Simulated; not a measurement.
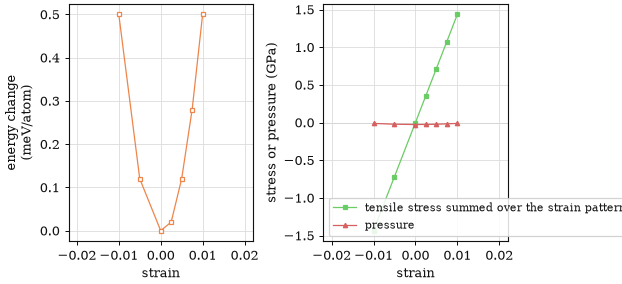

The picture above shows the energy change, tensile stress summed over the strain pattern and pressure against strain for Al₂O₃, space group C2/c (No. 15).

Structure:
```yaml
crystal:
  lattice:
    - [4.33002, -2.84511, 0.03070]
    - [4.33002, 2.84511, 0.03070]
    - [-2.10523, 0.00000, 4.58901]
  atoms:
    - { symbol: Al, position: [0.07330, 0.25662, 0.58063] }
    - { symbol: Al, position: [0.92670, 0.74338, 0.41937] }
    - { symbol: Al, position: [0.25662, 0.07330, 0.08063] }
    - { symbol: Al, position: [0.74338, 0.92670, 0.91937] }
    - { symbol: O, position: [0.17676, 0.39511, 0.34936] }
    - { symbol: O, position: [0.04240, 0.95760, 0.25000] }
    - { symbol: O, position: [0.60489, 0.82324, 0.15064] }
    - { symbol: O, position: [0.82324, 0.60489, 0.65064] }
    - { symbol: O, position: [0.95760, 0.04240, 0.75000] }
    - { symbol: O, position: [0.39511, 0.17676, 0.84936] }
```

Computed with an electronic-structure code: homogeneous strain of a crystal along one Voigt pattern with engineering shear, fractional coordinates fixed, by plane-wave density functional theory with PAW datasets, free energies less that of the undisturbed cell, pressure positive in compression; scalar-relativistic. Level: LDA, no spin polarisation.

```json
{"setting": "wave cutoff", "value": "420 eV"}
{"setting": "k mesh", "value": "6×6×6"}
{"setting": "occupations", "value": "Gaussian"}
{"setting": "smearing width", "value": "0.05 eV"}
{"setting": "k shift", "value": "(0, 0, 0) (mesh steps)"}
{"setting": "start", "value": "relaxed"}
{"setting": "strain pattern", "value": "(0, 0, 0, 1, 0, 0) (xx yy zz yz xz xy with engineering shear)"}
```

The points at strain −0.015, −0.005, 0.01 and 0.02 follow from computed ones by symmetry.

The points at strain −0.0200, −0.0150, 0.0125, 0.0150, 0.0175 and 0.0200 are left out of the plot. What values does the calculation give there?

| strain | energy change (meV/atom) | tensile stress summed over the strain pattern (GPa) | pressure (GPa) |
| --- | --- | --- | --- |
| −0.0200 | 2.01 | −2.869 | 0.035 |
| −0.0150 | 1.14 | −2.152 | 0.008 |
| 0.0125 | 0.79 | 1.793 | −0.002 |
| 0.0150 | 1.14 | 2.152 | 0.008 |
| 0.0175 | 1.55 | 2.510 | 0.020 |
| 0.0200 | 2.01 | 2.869 | 0.035 |

Time and hardware: 9 of the runs behind this (LDA single point; inputs of 10 atoms) needed 4.7 to 12 s of wall time each (median 8.9 s), on 2 threads of virtual AMD Turin (Zen 5). Launch command: `dft run input.yaml --threads 2 --pin off --max-ram 5120MiB --backend cpu --events-out ev --progress --plain --runs-dir out`. The hosts were shared, and the program was a development build.
